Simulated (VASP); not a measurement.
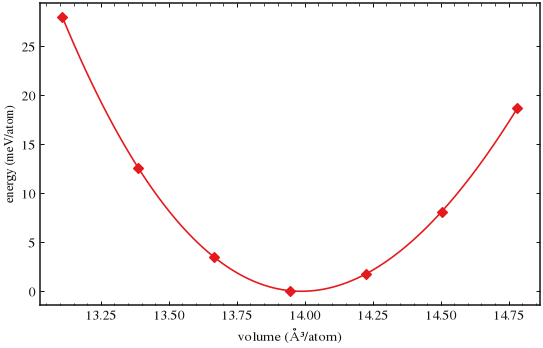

The figure shows the energy against volume for YC₂, space group I4/mmm (No. 139).

The given structure:
```
Y C
1.0
    -1.83855    1.83855    3.09410
     1.83855   -1.83855    3.09410
     1.83855    1.83855   -3.09410
Y C
1 2
Direct
  0.00000 0.00000 0.00000
  0.60490 0.60490 0.00000
  0.39510 0.39510 0.00000
```

Calculation (VASP 6.6.1): plane-wave DFT, no spin polarisation; energies at scaled volumes of the given cell, shape and fractions fixed, counted from the fit's minimum, third-order Birch-Murnaghan fit. Level: PBE.

```
       setting                                 value
        k mesh                              10×10×10
   occupations                           Fermi–Dirac
smearing width                               0.05 eV
    potentials  VASP PAW PBE potentials, recommended
   wave cutoff                                520 eV
```

This calculation gives: equilibrium volume 13.99 Å³/atom and bulk modulus 146 GPa.

Now Y is replaced by Ca on all its sites, which gives CaC₂ in the same structure. How do these quantities change?

The equilibrium volume rises from 13.99 to 16.21 Å³/atom (+16 %) and the bulk modulus falls from 146 to 93 GPa (−36 %).

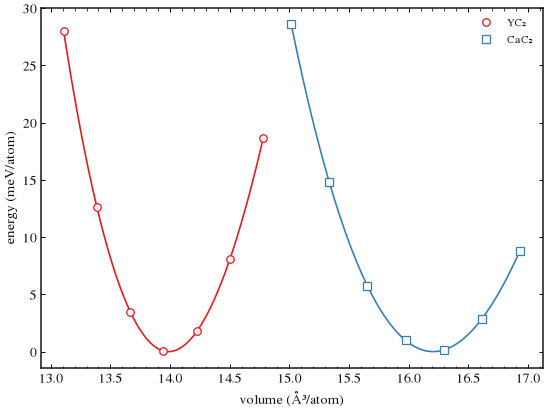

The two results together.

For both, limits of the calculation: shape and atomic fractions are frozen while scaling, which makes layered, chain and framework solids too stiff.

V0 and the bulk modulus come from third-order Birch–Murnaghan fits.

Wall times with 3 atoms in the input: PBE single point (2 runs), 79 to 80 s each; PBE equation of state (14 runs), 58 s to 10 min each. They ran on one MPI rank of Intel Xeon Platinum 8488C (Sapphire Rapids). Launch command: `mpirun -np 1 vasp_std > vasp.out`. This isn't a like-for-like benchmark. The hosts were shared, so the times are rough.
